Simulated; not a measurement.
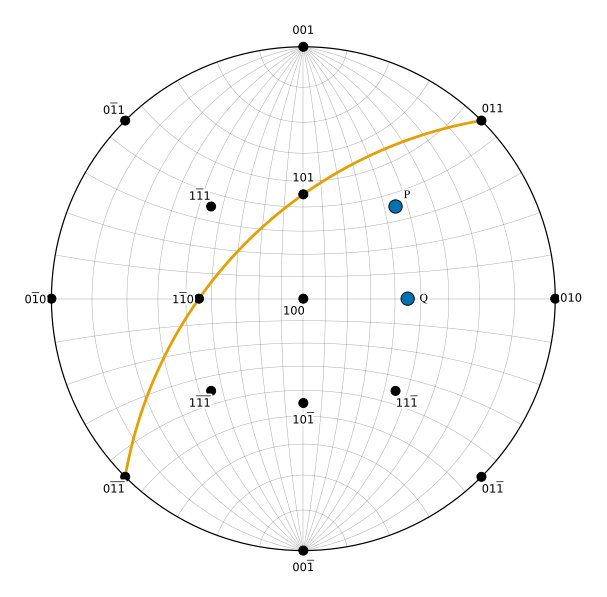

Crystal: W, the end point of a relaxation with the program, DFT PBEsol, scalar-relativistic, plane waves, PAW. Stereographic projection of plane normals (upper hemisphere) centred on (1 0 0). Geometry calculated from the standardised cell; symmetry tolerance 0.002 Å.

a = 3.154 Å, b = 3.154 Å, c = 3.154 Å, α = 90.00°, β = 90.00°, γ = 90.00°.

Index the poles marked P, Q.

P is (1 1 1), 54.7° from the centre; Q is (1 1 0), 45.0° from the centre.

Which zone does the coloured great circle trace?

The zone [1 1 −1]: its poles satisfy h + k − l = 0.

What is the angle between the normals of (0 −1 0) and (0 1 0), and what are their d_hkl = 1/|g|?

180.0°; d = 3.154 Å and 3.154 Å.

The PBEsol cell relaxation behind this needed 15 s (wall time) on one thread (processor not recorded). The program was a development build.
